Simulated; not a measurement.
# RbCl: Cu interstitial

Aim: make a Cu interstitial in a supercell of 32 atoms of RbCl, relax it, in the charges +1, 0, and find its formation energy, moment and surroundings.

Computed with an electronic-structure code (DFT PBEsol, scalar-relativistic, plane waves, PAW, unless a step's input says otherwise).

3 further runs of the same task are left out: 3 set aside as unsound or not needed.

### 1 The system as given

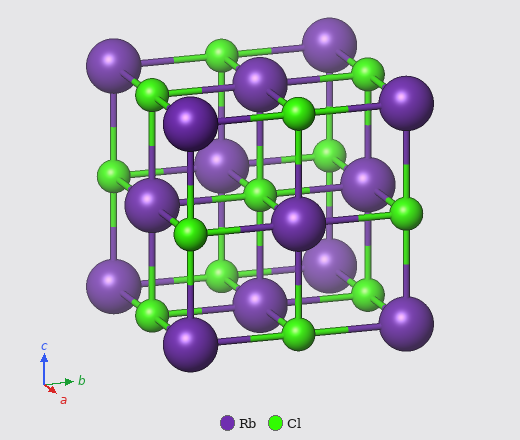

Start, viewed slightly off an axis; rubidium purple, chlorine green. Atoms on the faces are drawn again on the opposite ones. The cell drawn here is the conventional one.

Structure file:

```xyz
2
Lattice="0.0000 3.2701 3.2701 3.2701 0.0000 3.2701 3.2701 3.2701 0.0000" Properties=species:S:1:pos:R:3 pbc="T T T"
Rb    0.0000    0.0000    0.0000
Cl    3.2701    3.2701    3.2701
```

It goes back to an entry of the Materials Project.

It is the result of an earlier relaxation at this level (volume 34.97 Å³/atom; gap on the mesh: 4.90 eV).

The host's static dielectric tensor, from an earlier linear-response run, has a mean of 5.37.

The perfect supercell (rows 1 -3 1; -3 1 1; 1 1 -3 in vectors of this cell) comes from an earlier run at this level (32 atoms, E(σ→0) -68506.9151 eV, gap 5.38 eV on its own mesh).

### 2 The defect cell

The extra atom is put at (0.750, 0.750, 0.750) of the supercell, the middle of a void of radius 2.83 Å. The other atoms start on their ideal sites. Its neighbours are 4 Rb at 2.83 Å, 4 Cl at 2.83 Å.

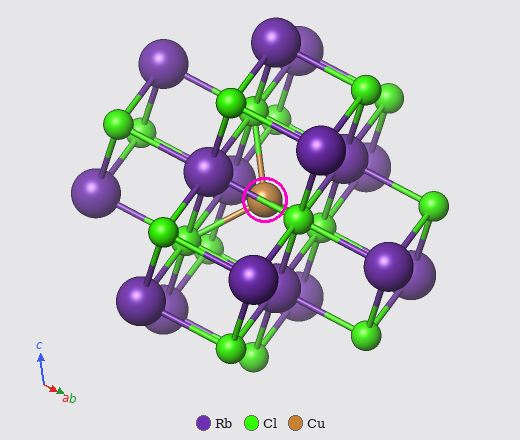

The defect cell at the start, seen slightly off an axis (rubidium purple, chlorine green, copper orange). The defect atom is ringed. Each atom of the cell is drawn once, in a box centred on the defect.

### 3 Relaxing the defect, charge 0

Input file input.yaml:

```yaml
crystal:
  lattice:
    - [-6.540294645, 6.540294645, -6.540294645]
    - [6.540294645, -6.540294645, -6.540294645]
    - [-6.540294645, -6.540294645, 6.540294645]
  atoms:
    - { symbol: Rb, position: [0.5, 0.25, 0.25] }
    - { symbol: Rb, position: [0.25, 0.25, 0.5] }
    - { symbol: Rb, position: [0.0, 0.25, 0.75] }
    - { symbol: Rb, position: [0.75, 0.0, 0.25] }
    - { symbol: Rb, position: [0.75, 0.25, 0.0] }
    - { symbol: Rb, position: [0.5, 0.0, 0.5] }
    - { symbol: Rb, position: [0.25, 0.0, 0.75] }
    - { symbol: Rb, position: [0.0, 0.75, 0.25] }
    - { symbol: Rb, position: [1.0, 1.0, 1.0] }
    - { symbol: Rb, position: [0.75, 0.75, 0.5] }
    - { symbol: Rb, position: [0.5, 0.75, 0.75] }
    - { symbol: Rb, position: [0.25, 0.5, 0.25] }
    - { symbol: Rb, position: [0.25, 0.75, 0.0] }
    - { symbol: Rb, position: [0.0, 0.5, 0.5] }
    - { symbol: Rb, position: [0.75, 0.5, 0.75] }
    - { symbol: Rb, position: [0.5, 0.5, 0.0] }
    - { symbol: Cl, position: [0.75, 0.25, 0.5] }
    - { symbol: Cl, position: [0.5, 0.25, 0.75] }
    - { symbol: Cl, position: [0.25, 0.25, 0.0] }
    - { symbol: Cl, position: [0.0, 0.0, 0.5] }
    - { symbol: Cl, position: [0.0, 0.25, 0.25] }
    - { symbol: Cl, position: [0.75, 0.0, 0.75] }
    - { symbol: Cl, position: [0.5, 0.0, 0.0] }
    - { symbol: Cl, position: [0.25, 0.75, 0.5] }
    - { symbol: Cl, position: [0.25, 0.0, 0.25] }
    - { symbol: Cl, position: [0.0, 0.75, 0.75] }
    - { symbol: Cl, position: [0.75, 0.75, 0.0] }
    - { symbol: Cl, position: [0.5, 0.5, 0.5] }
    - { symbol: Cl, position: [0.5, 0.75, 0.25] }
    - { symbol: Cl, position: [0.25, 0.5, 0.75] }
    - { symbol: Cl, position: [0.0, 0.5, 0.0] }
    - { symbol: Cl, position: [0.75, 0.5, 0.25] }
    - { symbol: Cu, position: [0.75, 0.75, 0.75], spin: 2.0 }
  host:
    lattice:
      - [0.0, 3.2701473225, 3.2701473225]
      - [3.2701473225, 0.0, 3.2701473225]
      - [3.2701473225, 3.2701473225, 0.0]
    atoms:
      - { symbol: Rb, position: [0.0, 0.0, 0.0] }
      - { symbol: Cl, position: [0.5, 0.5, 0.5] }
basis:
  ecutwfc: 420
  xc_grid: 2
kpoints:
  mp_grid: { grid: [2, 2, 2], shift: [0.5, 0.5, 0.5] }
hamiltonian:
  xc: pbesol
scf:
  occupations: { method: gaussian, width: 0.01 }
output:
  forces: true
  stress: false
  eigenvalues: true
  populations: true
  charged_corrections:
    defect_position: [0.75, 0.75, 0.75]
    epsilon: [[5.3665, 0.0, 0.0], [0.0, 5.3665, 0.0], [0.0, 0.0, 5.3665]]
  write_density: true
  write_potential: true
  elf: true
  volumetric_format: npy
magnetization:
  spin_polarized: true
relax:
  adjacent_minimum: "off"
  f_tol: 0.025
  max_steps: 45
```

Started as:

```
> dft run input.yaml --threads 4 --pin off --max-ram 6144MiB --backend cpu --events-out ev --progress --plain --runs-dir out
```

What it wrote, shortened:

```text
Warning: RAYON_NUM_THREADS=4 ignored (pool sized by the plan → 4); use --threads N
[...]
Pseudopotentials: kind: paw
Pseudopotential: Rb, paw, valence charge 9, recommended cutoff 420 eV (normal), Rb.paw
Pseudopotential: Cl, paw, valence charge 7, recommended cutoff 420 eV (normal), Cl.paw
Pseudopotential: Cu, paw, valence charge 19, recommended cutoff 420 eV (normal), Cu.paw
Functional definition: PBEsol
[...]
Crystal: 33 atoms, lattice volume = 1119.056 Å³
Basis set: ecut = 420 eV, 21769 PW (Γ), exchange–correlation on 160×160×160 points (8 copies of the dense FFT grid, shifted against one another)
Bands: 172, of which v1, the nominal top of the filled ones, is band 138 counted from 1 (137 counted from 0)
[...]
spin-set hold released at iteration 7 (site moments contracting): the magnetisation degrees of freedom join the quasi-Newton model from the next iteration; the mixer history was flushed
[...]
relax step   1: F+E_penalty+E_count = -75091.60113236 eV  Δ(F+E_penalty+E_count) = +0.000e0 eV  max|allowed force component| = 3.801e-1 eV/Å  Δτ_max = 0.0000 Å  (12 SCF iters, dr2 threshold 1.56e-5 eV, accepted)
[...]
Starting moments: Σ|m| = 2 μB on 1 of 33 sites; this step starts from the density that it was given
[...]
spin=Collinear: Resta preconditioning applied to the charge; magnetization (m = ρ↑ − ρ↓) channel mixes plain (no charge-response kernel on spin).
[...]
SCF iter   4: F=—  HF=-75091.851298 eV  |F-HF|=—  |Δ(HF+E_count)|=   9.97e-3  Δρ=2.35e-4 (↑2.35e-4 ↓2.33e-4)  dr2=1.64e-3  dr2_m=2.40e-5  M=1.000 μB ∫|m|=1.106 μB  β_m=0.65  ethr=1.45e-5  ⟨swp⟩=2.8  Hψ=1156  notcnv=0  defer=115
```

### 4 More of the same log: Cu interstitial, charge +0, atoms relaxed at the host's cell

Output, continued, shortened:

```text
SCF iter   5: F=—  HF=-75091.852469 eV  |F-HF|=—  |Δ(HF+E_count)|=   1.17e-3  Δρ=7.06e-5 (↑6.80e-5 ↓7.06e-5)  dr2=4.67e-4  dr2_m=8.66e-7  M=1.000 μB ∫|m|=1.107 μB  β_m=0.61  ethr=5.96e-7  ⟨swp⟩=2.0  Hψ=1278  notcnv=0  defer=115
[...]
relax step   2: F+E_penalty+E_count = -75091.85234188 eV  Δ(F+E_penalty+E_count) = -2.512e-1 eV  max|allowed force component| = 1.110e-1 eV/Å  Δτ_max = 0.1515 Å  (7 SCF iters, dr2 threshold 9.03e-6 eV, accepted)
[...]
  atom   1  Rb    -0.00141845     0.00604923    -0.00141845
  atom   2  Rb    -0.00141845    -0.00141845     0.00604923
  atom   3  Rb    -0.00141845     0.00141845    -0.00604923
  atom   4  Rb     0.00141845    -0.00604923    -0.00141845
  atom   5  Rb    -0.00141845    -0.00604923     0.00141845
  atom   6  Rb     0.00604923     0.00141845     0.00141845
  atom   7  Rb     0.00141845    -0.00141845    -0.00604923
  atom   8  Rb    -0.00604923     0.00141845    -0.00141845
[...]
--- Band table (eV) ---
[...]
```

### 5 More of the same log: Cu interstitial, charge +0, atoms relaxed at the host's cell

Output, continued:

```text
[... 3 lines left out ...]
--- Relaxed structure (4 steps of the walk, 4 accepted, 0 SCFs on fresh bases) ---
  F+E_penalty+E_count = -75091.88636951 eV   max|allowed force component| = 6.049e-3 eV/Å
  atoms:
    - { symbol: Rb, position: [0.5042798172428355, 0.2546785364706502, 0.25467853647065014] }
    - { symbol: Rb, position: [0.25467853647065014, 0.25467853647065014, 0.5042798172428355] }
    - { symbol: Rb, position: [-0.00039871922781453684, 0.2453214635293497, 0.7499999999999999] }
    - { symbol: Rb, position: [0.7499999999999999, -0.00039871922781453684, 0.2453214635293497] }
    - { symbol: Rb, position: [0.7499999999999999, 0.2453214635293497, -0.00039871922781453684] }
    - { symbol: Rb, position: [0.5003987192278145, -0.00427981724283562, 0.5003987192278145] }
    - { symbol: Rb, position: [0.2453214635293497, -0.00039871922781453684, 0.7499999999999999] }
    - { symbol: Rb, position: [-0.00039871922781453684, 0.7499999999999999, 0.2453214635293497] }
    - { symbol: Rb, position: [1.0210703152189127, 1.0210703152189127, 1.0210703152189127] }
    - { symbol: Rb, position: [0.75, 0.75, 0.47892968478108716] }
    - { symbol: Rb, position: [0.4789296847810871, 0.75, 0.75] }
    - { symbol: Rb, position: [0.2546785364706502, 0.5042798172428355, 0.25467853647065014] }
    - { symbol: Rb, position: [0.2453214635293497, 0.7499999999999999, -0.00039871922781453684] }
    - { symbol: Rb, position: [-0.004279817242835621, 0.5003987192278145, 0.5003987192278145] }
    - { symbol: Rb, position: [0.75, 0.4789296847810871, 0.75] }
    - { symbol: Rb, position: [0.5003987192278145, 0.5003987192278145, -0.0042798172428356205] }
    - { symbol: Cl, position: [0.7499999999999999, 0.24312061646666236, 0.4965822472868418] }
    - { symbol: Cl, position: [0.49658224728684186, 0.24312061646666244, 0.75] }
    - { symbol: Cl, position: [0.25687938353333756, 0.25687938353333756, 0.003461630820179428] }
    - { symbol: Cl, position: [0.003417752713158112, 0.003417752713158112, 0.49653836917982047] }
    - { symbol: Cl, position: [0.003461630820179429, 0.25687938353333756, 0.25687938353333756] }
    - { symbol: Cl, position: [0.7499999999999999, -0.005177347183416369, 0.7499999999999999] }
    - { symbol: Cl, position: [0.49653836917982047, 0.003417752713158112, 0.003417752713158112] }
    - { symbol: Cl, position: [0.24312061646666236, 0.7499999999999999, 0.4965822472868418] }
    - { symbol: Cl, position: [0.25687938353333756, 0.003461630820179428, 0.25687938353333756] }
    - { symbol: Cl, position: [-0.005177347183416369, 0.7499999999999999, 0.7499999999999999] }
    - { symbol: Cl, position: [0.7499999999999999, 0.7499999999999999, -0.005177347183416369] }
    - { symbol: Cl, position: [0.5051773471834163, 0.5051773471834163, 0.5051773471834163] }
    - { symbol: Cl, position: [0.4965822472868418, 0.75, 0.24312061646666244] }
    - { symbol: Cl, position: [0.24312061646666244, 0.49658224728684186, 0.75] }
    - { symbol: Cl, position: [0.003417752713158112, 0.49653836917982047, 0.003417752713158112] }
    - { symbol: Cl, position: [0.75, 0.4965822472868418, 0.24312061646666244] }
    - { symbol: Cu, position: [0.75, 0.75, 0.75] }
--- Löwdin populations: 33 sites ---
  site symbol       q [e]    m [muB]
     0     Rb      8.2282     0.0044
     1     Rb      8.2282     0.0044
     2     Rb      8.2282     0.0044
     3     Rb      8.2282     0.0044
     4     Rb      8.2282     0.0044
     5     Rb      8.2282     0.0044
     6     Rb      8.2282     0.0044
     7     Rb      8.2282     0.0044
     8     Rb      8.2376     0.0214
     9     Rb      8.2376     0.0214
    10     Rb      8.2376     0.0214
    11     Rb      8.2282     0.0044
    12     Rb      8.2282     0.0044
    13     Rb      8.2282     0.0044
    14     Rb      8.2376     0.0214
    15     Rb      8.2282     0.0044
    16     Cl      7.7105     0.0010
    17     Cl      7.7105     0.0010
    18     Cl      7.7105     0.0010
    19     Cl      7.7105     0.0010
    20     Cl      7.7105     0.0010
    21     Cl      7.6724     0.0482
    22     Cl      7.7105     0.0010
    23     Cl      7.7105     0.0010
    24     Cl      7.7105     0.0010
    25     Cl      7.6724     0.0482
    26     Cl      7.6724     0.0482
    27     Cl      7.6724     0.0482
    28     Cl      7.7105     0.0010
    29     Cl      7.7105     0.0010
    30     Cl      7.7105     0.0010
    31     Cl      7.7105     0.0010
    32     Cu     18.9473     0.5803
  spilling = 0.004177 (of n_electrons = 275.000000)
```

It took 3.4 min on 4 threads of Arm Neoverse V1, shared host; peak memory 3.6 GiB.

Step by step:

```csv
step,energy from step 1 (eV/cell),largest force component (eV/Å)
1,0.0000,0.3801
2,-0.2512,0.1110
3,-0.2804,0.0266
4,-0.2852,0.0060
```

Step 1 is the start.

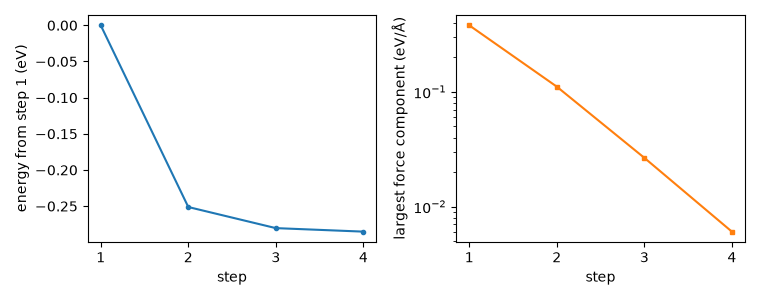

Energy and largest force along the relaxation.

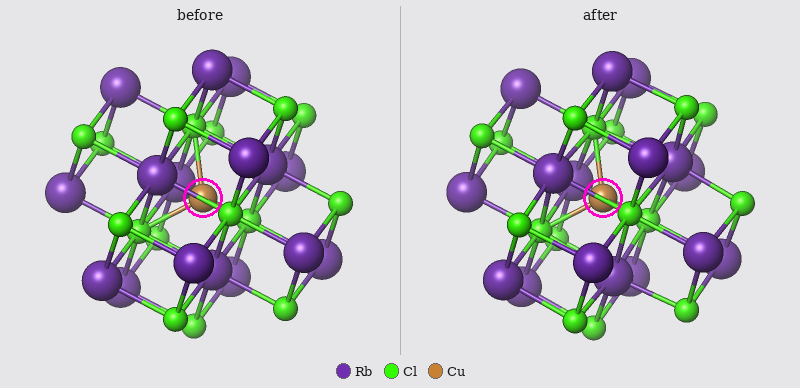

The structure before (left) and after (right), drawn at the same scale. Each atom of the cell is drawn once, at one copy chosen for all pictures, so bonds across the cell's faces may be missing.

The largest move, 0.24 Å, is shared by several atoms, Rb9 among them.

The cell's moment is 1.00 μB; within the atoms' spheres the largest parts sit on Cu33 (0.29).

The maps below use the cell's axes, with the origin moved to put the defect at the centre.

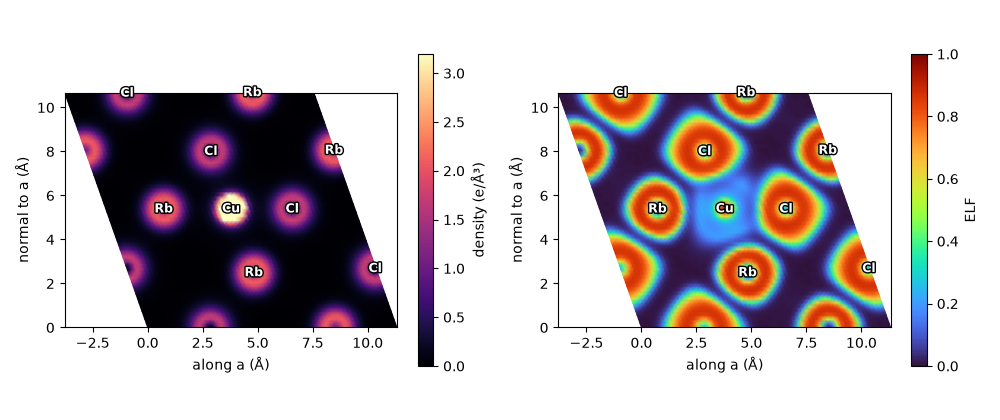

Density (left) and ELF (right) in a lattice plane of the grid's cell (edges 11.33 and 11.33 Å, at 0.504 of the third edge), which holds Rb and Cl and Cu. Only atoms in the plane are labelled; the density scale stops at 3.20 e/Å³. Both are smooth fields of the valence electrons: close to the nuclei they are not physical.

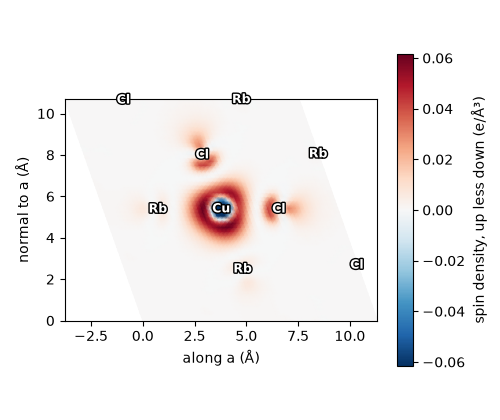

Spin density in a lattice plane of the grid's cell (edges 11.33 and 11.33 Å, at 0.504 of the third edge), which holds Rb and Cl and Cu.

Maxima of ELF outside the ion cores: 0.88 in the shell around Cl, 0.8 Å from Cl.

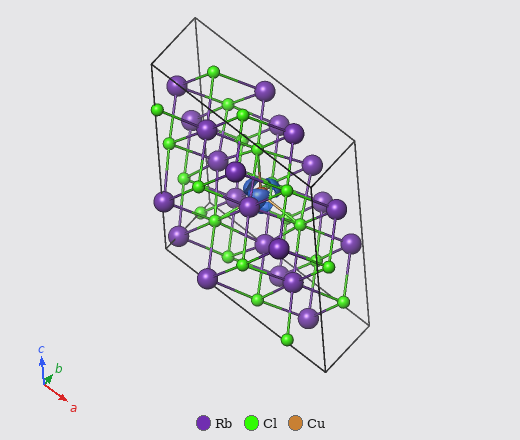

Surfaces of spin density at ±0.055 e/Å³ (blue: more up, orange: more down), with the defect at the middle of the cell.

### 6 Charge 0 again, with another moment

From the relaxed positions the run starts again with a total moment of 3 μB; the lower of the two states is kept.

Input file input.yaml:

```yaml
crystal:
  lattice:
    - [-6.540294645, 6.540294645, -6.540294645]
    - [6.540294645, -6.540294645, -6.540294645]
    - [-6.540294645, -6.540294645, 6.540294645]
  atoms:
    - { symbol: Rb, position: [0.5042798172, 0.2546785365, 0.2546785365] }
    - { symbol: Rb, position: [0.2546785365, 0.2546785365, 0.5042798172] }
    - { symbol: Rb, position: [-0.0003987192, 0.2453214635, 0.75] }
    - { symbol: Rb, position: [0.75, -0.0003987192, 0.2453214635] }
    - { symbol: Rb, position: [0.75, 0.2453214635, -0.0003987192] }
    - { symbol: Rb, position: [0.5003987192, -0.0042798172, 0.5003987192] }
    - { symbol: Rb, position: [0.2453214635, -0.0003987192, 0.75] }
    - { symbol: Rb, position: [-0.0003987192, 0.75, 0.2453214635] }
    - { symbol: Rb, position: [1.0210703152, 1.0210703152, 1.0210703152] }
    - { symbol: Rb, position: [0.75, 0.75, 0.4789296848] }
    - { symbol: Rb, position: [0.4789296848, 0.75, 0.75] }
    - { symbol: Rb, position: [0.2546785365, 0.5042798172, 0.2546785365] }
    - { symbol: Rb, position: [0.2453214635, 0.75, -0.0003987192] }
    - { symbol: Rb, position: [-0.0042798172, 0.5003987192, 0.5003987192] }
    - { symbol: Rb, position: [0.75, 0.4789296848, 0.75] }
    - { symbol: Rb, position: [0.5003987192, 0.5003987192, -0.0042798172] }
    - { symbol: Cl, position: [0.75, 0.2431206165, 0.4965822473] }
    - { symbol: Cl, position: [0.4965822473, 0.2431206165, 0.75] }
    - { symbol: Cl, position: [0.2568793835, 0.2568793835, 0.0034616308] }
    - { symbol: Cl, position: [0.0034177527, 0.0034177527, 0.4965383692] }
    - { symbol: Cl, position: [0.0034616308, 0.2568793835, 0.2568793835] }
    - { symbol: Cl, position: [0.75, -0.0051773472, 0.75] }
    - { symbol: Cl, position: [0.4965383692, 0.0034177527, 0.0034177527] }
    - { symbol: Cl, position: [0.2431206165, 0.75, 0.4965822473] }
    - { symbol: Cl, position: [0.2568793835, 0.0034616308, 0.2568793835] }
    - { symbol: Cl, position: [-0.0051773472, 0.75, 0.75] }
    - { symbol: Cl, position: [0.75, 0.75, -0.0051773472] }
    - { symbol: Cl, position: [0.5051773472, 0.5051773472, 0.5051773472] }
    - { symbol: Cl, position: [0.4965822473, 0.75, 0.2431206165] }
    - { symbol: Cl, position: [0.2431206165, 0.4965822473, 0.75] }
    - { symbol: Cl, position: [0.0034177527, 0.4965383692, 0.0034177527] }
    - { symbol: Cl, position: [0.75, 0.4965822473, 0.2431206165] }
    - { symbol: Cu, position: [0.75, 0.75, 0.75], spin: 3.0 }
  host:
    lattice:
      - [0.0, 3.2701473225, 3.2701473225]
      - [3.2701473225, 0.0, 3.2701473225]
      - [3.2701473225, 3.2701473225, 0.0]
    atoms:
      - { symbol: Rb, position: [0.0, 0.0, 0.0] }
      - { symbol: Cl, position: [0.5, 0.5, 0.5] }
basis:
  ecutwfc: 420
  xc_grid: 2
kpoints:
  mp_grid: { grid: [2, 2, 2], shift: [0.5, 0.5, 0.5] }
hamiltonian:
  xc: pbesol
scf:
  occupations: { method: gaussian, width: 0.01 }
output:
  forces: true
  stress: false
  eigenvalues: true
  populations: true
  charged_corrections:
    defect_position: [0.75, 0.75, 0.75]
    epsilon: [[5.3665, 0.0, 0.0], [0.0, 5.3665, 0.0], [0.0, 0.0, 5.3665]]
  write_density: true
  write_potential: true
  elf: true
  volumetric_format: npy
magnetization:
  spin_polarized: true
relax:
  adjacent_minimum: "off"
  f_tol: 0.025
  max_steps: 45
```

Started as:

```
> dft run input.yaml --threads 4 --pin off --max-ram 6144MiB --backend cpu --events-out ev --progress --plain --runs-dir out
```

What it wrote, shortened:

```text
Warning: RAYON_NUM_THREADS=4 ignored (pool sized by the plan → 4); use --threads N
[...]
Pseudopotentials: kind: paw
Pseudopotential: Rb, paw, valence charge 9, recommended cutoff 420 eV (normal), Rb.paw
Pseudopotential: Cl, paw, valence charge 7, recommended cutoff 420 eV (normal), Cl.paw
Pseudopotential: Cu, paw, valence charge 19, recommended cutoff 420 eV (normal), Cu.paw
Functional definition: PBEsol
[...]
Crystal: 33 atoms, lattice volume = 1119.056 Å³
[...]
Fermi energy:    5.588812 eV
[...]
--- Forces (eV/Å), atoms counted from 1 ---
  atom   1  Rb    -0.00136229     0.00602229    -0.00136229
  atom   2  Rb    -0.00136229    -0.00136229     0.00602229
  atom   3  Rb    -0.00136229     0.00136229    -0.00602229
  atom   4  Rb     0.00136229    -0.00602229    -0.00136229
  atom   5  Rb    -0.00136229    -0.00602229     0.00136229
  atom   6  Rb     0.00602229     0.00136229     0.00136229
  atom   7  Rb     0.00136229    -0.00136229    -0.00602229
  atom   8  Rb    -0.00602229     0.00136229    -0.00136229
[...]
```

(Continued in part 2 of 3.)
